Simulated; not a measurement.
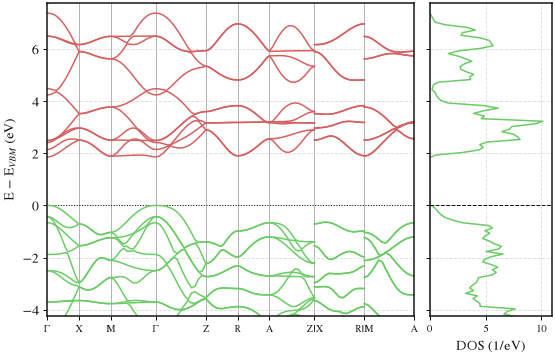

Band structure and density of states. Energies are counted from the top of the valence band.

Question: Which system does the plot belong to?
A. HfB2, space group P6/mmm, 3 atoms in the cell; PBE
B. HCl, space group Cmc2_1 (No. 36), 4 atoms in the cell; PBE+D3(BJ)
C. TiO2, space group P4_2/mnm, 6 atoms in the cell; PBE

Answer: C. The bands leave a gap. The gap along this path is 1.86 eV and direct: both edges lie at Γ. The top valence level at Γ is a single band, not degenerate (spin aside). The top valence band spans 1.6 eV and the lowest conduction band 1.0 eV. A primitive tetragonal lattice: the path Γ–X–M–Γ–Z–R–A–Z|X–R|M–A runs through the special points of its Brillouin zone.

Level of theory: DFT PBE, scalar-relativistic, plane waves, PAW, no spin polarisation, 6×6×10 k mesh, 420 eV cutoff.

Wall times: PBE single point (2 runs, 3 to 6 atoms), 33 to 63 s each on one thread of Arm Neoverse V2; PBE+D3(BJ) single point (4 atoms), 62 s on one thread of Arm Neoverse V1. This isn't a like-for-like benchmark. The hosts were shared, so the times are rough. The program was a development build.
